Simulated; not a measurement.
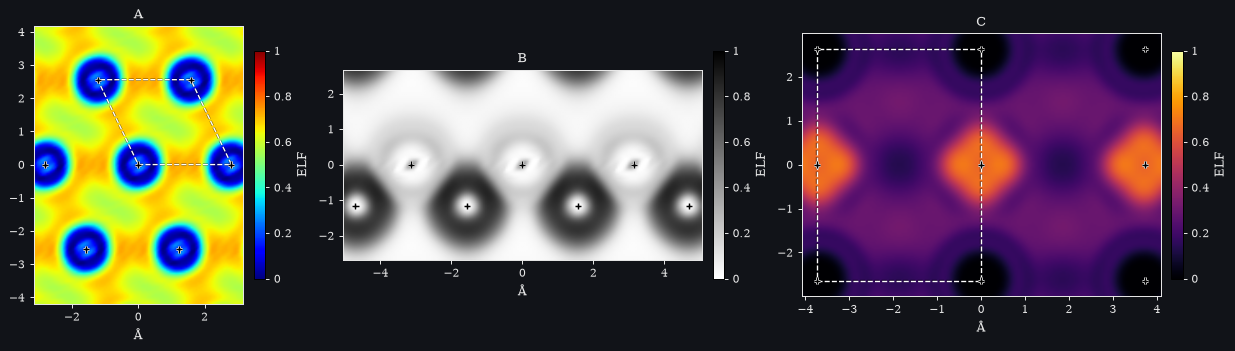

The ELF of 3 systems, each on a plane through atoms (crosses mark nuclei in the plane).

These are results of DFT r2SCAN, scalar-relativistic, plane waves, PAW, not measurements.

System 1: ZnPt3, the (101) plane of the conventional cell. Space group Pm-3m; changed on purpose from its base cell (volume × 0.88); computed pressure about 42 GPa in this cell.

```cif
data_structure
_symmetry_space_group_name_H-M 'P 1'
_symmetry_Int_Tables_number 1
_cell_length_a 3.7326
_cell_length_b 3.7326
_cell_length_c 3.7326
_cell_angle_alpha 90.000
_cell_angle_beta 90.000
_cell_angle_gamma 90.000
_cell_volume 52.01
loop_
_atom_site_label
_atom_site_type_symbol
_atom_site_fract_x
_atom_site_fract_y
_atom_site_fract_z
_atom_site_occupancy
Zn1 Zn 0.00000 0.00000 0.00000 1
Pt1 Pt 0.00000 0.50000 0.50000 1
Pt2 Pt 0.50000 0.00000 0.50000 1
Pt3 Pt 0.50000 0.50000 0.00000 1
```

System 2: GaN, the (010) plane of the conventional cell. Space group I-4m2; a cell that goes back to a database of computed crystals (as listed there, or changed since), not necessarily the ambient phase.

System 3: Al, the (001) plane of the conventional cell. Space group P1; a structure from a database of computed crystals, not necessarily the ambient phase; changed on purpose from its base cell (all atoms moved at random, sigma 0.1 A a component, cell strained at random, sigma 0.1); not relaxed (largest force 0.3 eV/Å); computed pressure about −7 GPa in this cell.

```cif
data_structure
_symmetry_space_group_name_H-M 'P 1'
_symmetry_Int_Tables_number 1
_cell_length_a 2.8073
_cell_length_b 2.8359
_cell_length_c 10.3076
_cell_angle_alpha 96.228
_cell_angle_beta 90.025
_cell_angle_gamma 115.563
_cell_volume 73.49
loop_
_atom_site_label
_atom_site_type_symbol
_atom_site_fract_x
_atom_site_fract_y
_atom_site_fract_z
_atom_site_occupancy
Al1 Al 0.04109 0.96707 0.00264 1
Al2 Al 0.33387 0.67467 0.74981 1
Al3 Al 0.00268 0.03974 0.50450 1
Al4 Al 0.62236 0.31852 0.24305 1
```

> Match each panel to its system.

Panel A is system 3, Al: the plane holds Al. Al–Al (2.81 Å): the ELF peaks at about 0.75 between the atoms. Panel B is system 2, GaN: the plane holds Ga and N. Ga–N (1.95 Å): the ELF peaks at about 0.85 in the valence shell of N, 0.7 Å from its nucleus, and is about 0.50 at the midpoint. Panel C is system 1, ZnPt3: the plane holds Zn and Pt. Zn–Pt (2.64 Å): the ELF is about 0.30 at the midpoint: no localised pair shows between them.

Time and hardware: 3 timed runs behind this (r2SCAN single point; inputs of 2 to 4 atoms) took 8.8 to 26 s of wall time each, on 1 to 2 threads of various Intel Xeon processors. Launch command of the longest: `dft run input.yaml --threads 2 --pin off --max-ram 5120MiB --backend cpu --events-out ev --progress --plain --runs-dir out`. The hosts were shared with other jobs. The program was a development build.
